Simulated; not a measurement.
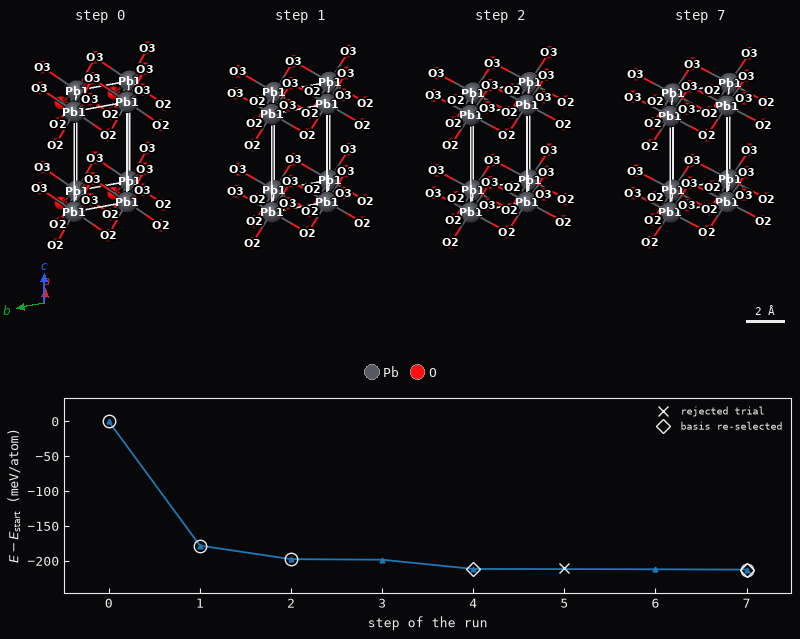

Frames of a relaxation of a crystal of PbO2 (a generated structure, set up in P-3m1) (coarse preliminary run), marked on the history of the run. A ball-and-stick model of the cell of the calculation, seen from a free direction.

Case: Se → O, Sn → Pb on all its sites, cell and atoms relaxed.

Level of theory: DFT PBE, scalar-relativistic, plane waves, PAW. (plane-wave cutoff 420 eV; k-point mesh 6 × 6 × 4; occupations gaussian; smearing width 0.1 eV; no spin polarisation; cell and atoms relaxed; force threshold 0.05 eV/Å; at most 60 steps)

Question: Describe the path.

Answer: The largest moves relative to the cell, 0.19 Å, are those of O2 and O3. O3 goes along −c. Pb stays in place. The drawn cell changes as follows: a = b 3.166 → 3.409 Å (+7.7 %), c 5.700 → 5.484 Å (−3.8 %); the volume changes by +11.6 %. Some distances before and after: Pb1–O2 2.245 → 2.238 Å. Bond angles that change, for instance: O2–Pb1–O2 89.7° → 99.2°, Pb1–O3–Pb1 89.7° → 99.2°, O2–Pb1–O3 90.3° → 80.8°. The space group stays P-3m1 (No. 164). The energy falls by 212 meV per atom in 4 accepted moves (7 points after the start). The largest force component goes from 1.4 to 0.012 eV/Å. The pressure goes from 5.79 to 0.16 GPa. The line search rejected the trial step at point 5 of the run, counted from 0. At 2 points the geometry stayed and the basis and grid were re-selected for the new cell (energy shift of 13.2 meV per atom at most each time). Energy changes below include the shifts from bases selected anew. From step 0 to 1: O atoms move most (0.13 Å), volume +7.5 %, energy −178 meV per atom. From step 1 to 2: O atoms move most (0.06 Å), volume +3.1 %, energy −19.4 meV per atom. From step 2 to 7: volume +0.6 %, energy −15.0 meV per atom.

| step | E − E(0), meV/atom | largest force component, eV/Å | pressure, GPa | volume, Å³/atom | note |
| --- | --- | --- | --- | --- | --- |
| 0 | 0.00 | 1.3617 | 5.79 | 16.490 |  |
| 1 | -177.92 | 0.4370 | 1.66 | 17.732 |  |
| 2 | -197.37 | 0.0537 | 0.22 | 18.286 |  |
| 3 | -198.15 | 0.0019 | -0.03 | 18.259 |  |
| 4 | -211.36 | 0.0052 | 0.93 | 18.259 | same geometry, new basis |
| 5 | -210.16 | 0.1439 | -1.20 | 18.658 | rejected |
| 6 | -211.88 | 0.0123 | 0.16 | 18.400 |  |
| 7 | -212.36 | 0.0120 | 0.16 | 18.400 | same geometry, new basis |

Limits of the set-up: without a dispersion correction the spacing of layers or molecules that only dispersion holds together is unreliable.

The PBE cell relaxation behind this (3 atoms in its input) needed 11 s on one thread of Intel Xeon at 2.7 GHz, with a peak memory of 0.35 GiB. Launch command: `dft run input.yaml --threads 1 --pin off --max-ram 2560MiB --backend cpu --events-out ev --progress --plain --runs-dir out`. The host was shared, and the program was a development build.
